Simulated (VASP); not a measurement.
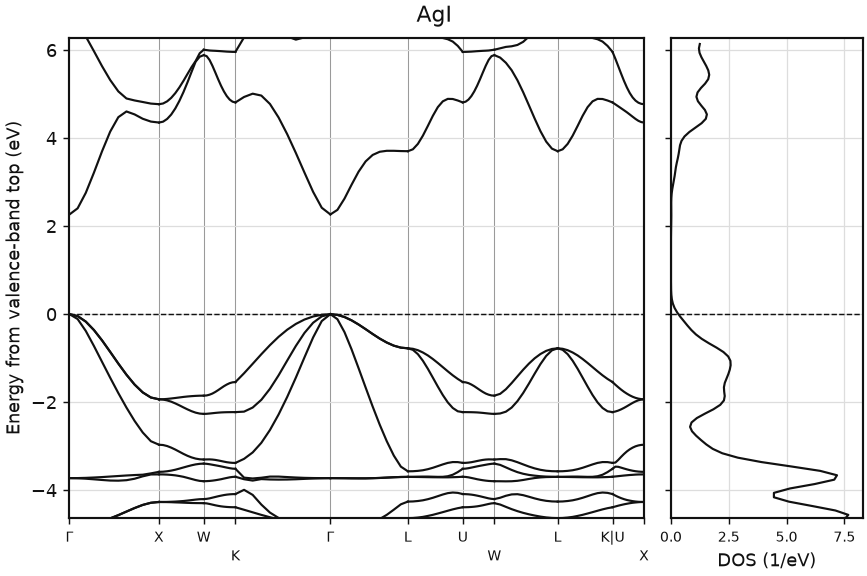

Band structure and density of states. Energies are counted from the top of the valence band. The DOS curve is built from the levels of the k mesh with Gaussians 0.55 eV wide, which also blur the band edges; ripples of that width can come from the mesh.

Structure: zincblende AgI, space group F-43m (No. 216), 2 atoms in the primitive cell; cubic a = 6.473 Å.

VASP 6.6.1; HSE03, VASP PAW PBE potentials, release 64 (I, Ag), no spin polarisation, no spin-orbit coupling, 6×6×6 k mesh, 520 eV cutoff, Gaussian smearing of 0.02 eV.

> Metal, semiconductor or insulator, and what is the gap?

The bands leave a gap. The gap along this path is 2.27 eV and direct: both edges lie at Γ.

> What are the direct gaps at W, X and Γ?

The direct gaps are 7.74 eV at W, 6.29 eV at X and 2.27 eV at Γ.

> How many bands meet at the valence-band top?

Three bands meet at the valence-band top at Γ: it is triply degenerate (spin aside).

> How much do the top valence band and the lowest conduction band disperse along the path?

The top valence band spans 1.9 eV and the lowest conduction band 3.6 eV.

The PAW data sets were made with another functional. Spin-orbit coupling is left out, which matters for I.

Time and hardware: the HSE03 band structure behind this (2 atoms in its input) took 17 min of wall time on 4 MPI ranks of Intel Xeon 6975P-C (Granite Rapids). Launch command: `mpirun -np 4 vasp_std > vasp.out`. The host was shared, so the time is rough.
